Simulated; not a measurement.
System: TePb.

Input

```
crystal:
  lattice:
    - [0.0, 3.227, 3.227]
    - [3.227, 0.0, 3.227]
    - [3.227, 3.227, 0.0]
  atoms:
    - { symbol: Te, position: [0.5, 0.5, 0.5] }
    - { symbol: Pb, position: [0.0, 0.0, 0.0] }
basis:
  ecutwfc: 420
kpoints:
  mp_grid: { grid: [8, 8, 8] }
hamiltonian:
  xc: pbe
scf:
  occupations: { method: gaussian, width: 0.02 }
output:
  forces: true
  stress: true
  eigenvalues: true
  write_density: true
  write_potential: true
  elf: true
  volumetric_format: npy
relax:
  adjacent_minimum: "off"
  f_tol: 0.005
  max_steps: 80
  cell: { stress_tol: 0.05 }
```

Command:

```sh
dft run input.yaml --threads 1 --pin off --max-ram 1228MiB --backend cpu --events-out ev --progress --plain --runs-dir out
```

Below, planes, directions and counts refer to the conventional cell (a = 6.57 Å, b = 6.57 Å, c = 6.57 Å, α = 90.00°, β = 90.00°, γ = 90.00°).

The fields are those of the relaxed geometry.

Space group Fm-3m.

All numbers below come from DFT PBE, scalar-relativistic, plane waves, PAW.

What can the converged valence pseudo-density and electron localisation function tell about the bonding?

Te–Pb (3.28 Å): ρ at the midpoint is about 0.18 e/Å³; the ELF peaks at about 0.65 in the valence shell of Te, 1.3 Å from its nucleus, and drops to about 0.25 between the two atoms.

Does the calculation make it a metal, or give it a gap?

It is gapped, with a Kohn–Sham gap of 0.83 eV at the computed k-points, an upper bound to the gap of this method.

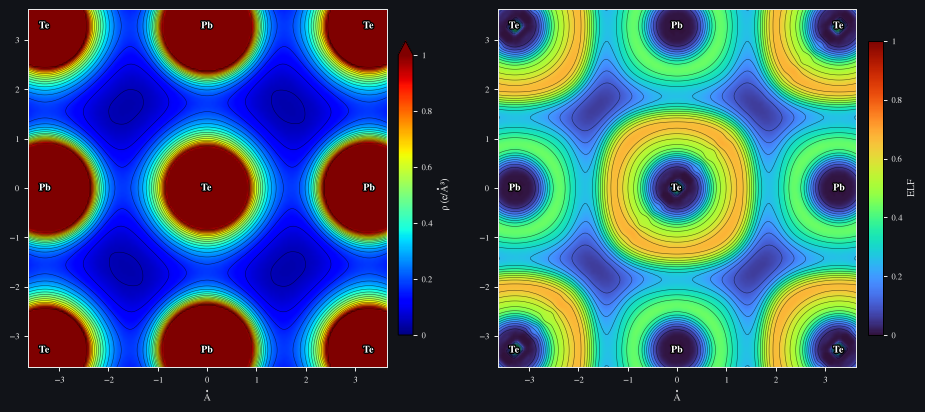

Computed valence pseudo-density and electron localisation function on the (010) plane of the conventional cell, in this order. 

In a PAW calculation such maps are meaningful between the atoms, not at the nuclei.
